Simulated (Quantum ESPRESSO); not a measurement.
## A series of single points on TiS

System: TiS (P-6m2, 2 atoms in the cell).
Method: Kohn-Sham DFT of a periodic cell, LDA, GBRV 1.5 LDA, no spin polarisation (Quantum ESPRESSO 7.5).

The 7 runs differ only in the geometry, by an even scaling of the cell at fixed fractional positions. The structure derives from a Materials Project entry.

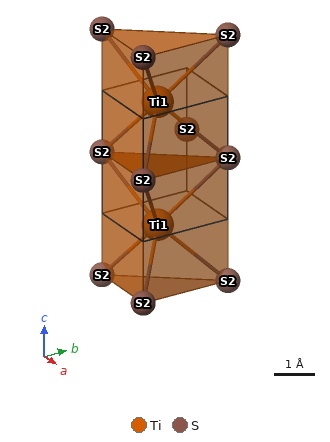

Figure 1. The structure of run 4 (polyhedral view of the cell of the calculation, seen slightly off an axis; polyhedra are completed across the faces of the cell; atoms are numbered from 1 in the order of the input). An atom can appear more than once, as a periodic image.

## Input of run 4
```
&CONTROL
  calculation = 'scf'
  prefix = 'pwscf'
  outdir = './tmp'
  pseudo_dir = './pseudo'
  tstress = .true.
  disk_io = 'nowf'
/
&SYSTEM
  ibrav = 0
  nat = 2
  ntyp = 2
  ecutwfc = 45
  ecutrho = 360
  nbnd = 15
  occupations = 'smearing'
  smearing = 'fd'
  degauss = 0.00367493
/
&ELECTRONS
  conv_thr = 4d-10
  electron_maxstep = 120
  mixing_beta = 0.5
/
ATOMIC_SPECIES
Ti    47.8670 ti_lda_v1.4.uspp.F.UPF
S     32.0600 s_lda_v1.4.uspp.F.UPF
CELL_PARAMETERS angstrom
   3.2671707815    0.0000000000    0.0000000000
  -1.6335853908    2.8294528953    0.0000000000
   0.0000000000    0.0000000000    3.2170621100
ATOMIC_POSITIONS crystal
Ti     0.6666666667    0.3333333333    0.0000000000
S      0.0000000000    0.0000000000    0.5000000000
K_POINTS automatic
9 9 8 0 0 0
```

Command:
```bash
OMP_NUM_THREADS=1 mpirun -n 2 pw.x -nk 2 -in pw.in > pw.out
```

Run 2 differs from it as follows:
```diff
-   3.2671707815    0.0000000000    0.0000000000
-  -1.6335853908    2.8294528953    0.0000000000
-   0.0000000000    0.0000000000    3.2170621100
+   3.2230144121    0.0000000000    0.0000000000
+  -1.6115072061    2.7912123577    0.0000000000
+   0.0000000000    0.0000000000    3.1735829678
```

## Results, with one run withheld

```tsv
run	volume per atom (Å³)	free energy per atom, from the lowest run given (meV)	pressure (GPa)
1	13.978	0.00	0.09
2	14.275	?	?
3	14.572	12.02	−6.39
4	14.870	26.40	−9.11
5	15.167	45.54	−11.54
6	15.465	68.96	−13.70
7	15.762	96.16	−15.62
```

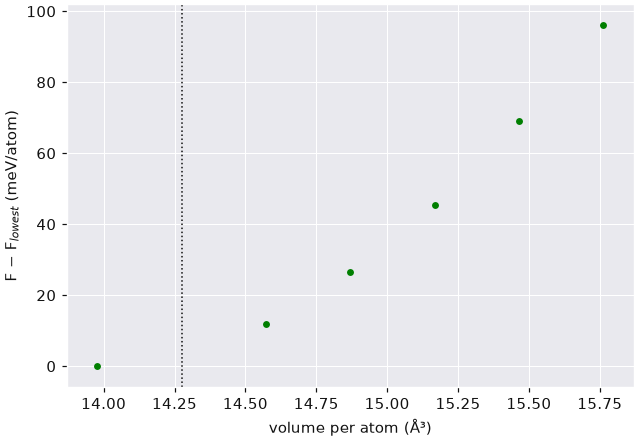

Figure 2. Free energy per atom of the runs given; the dotted line marks run 2.

Estimate the energy of run 2 from the others.

A cubic polynomial in V^(−2/3) (the Birch–Murnaghan form), fitted to the 6 runs given, misses them by at most 0.02 meV per atom. With x = V^(−2/3) − 0.16478 Å⁻², it reads F = 31.114 − 8286.6 x + 5.475e+05 x² + 5.5819e+05 x³ (meV per atom). At run 2 it gives 3.02 meV per atom, and the run itself gives 3.02. The slope of the fit gives a pressure −dF/dV of −3.30 GPa there, and the run prints −3.33 GPa. The fit has its minimum at 13.987 Å³ per atom, where V d²F/dV² gives 169 GPa. Cell shape and fractional positions are held, so this is the stiffness under even scaling; the relaxed bulk modulus wasn't computed.

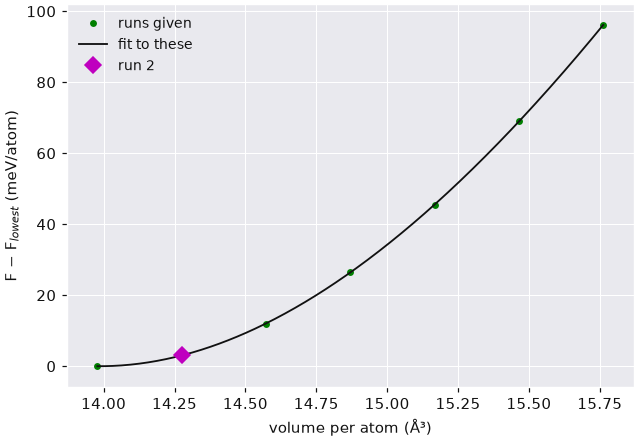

Figure 3. The fit and the withheld run.

## Some lines of the output (run 2)
```
[...]
     unit-cell volume          =     192.6644 (a.u.)^3
     number of k points=    60  Fermi-Dirac smearing, width (Ry)=  0.0037
     total energy              =    -143.52657363 Ry
     total energy              =    -143.55894751 Ry
     total energy              =    -143.57968436 Ry
     total energy              =    -143.58046272 Ry
     total energy              =    -143.58049909 Ry
     total energy              =    -143.58050387 Ry
     total energy              =    -143.58050439 Ry
     the Fermi energy is    13.9407 ev
!    total energy              =    -143.58050439 Ry
     The total energy is F=E-TS. E is the sum of the following terms:
     Computing stress (Cartesian axis) and pressure
          total   stress  (Ry/bohr**3)                   (kbar)     P=      -33.30
```

Notes on the run: negative rho.

Cost: 7 timed runs behind this (LDA single point; inputs of 2 atoms) needed 8 to 10 s of wall time each (median 9.6 s), on 2 MPI ranks of Arm Neoverse V1. The hosts were shared with other jobs.
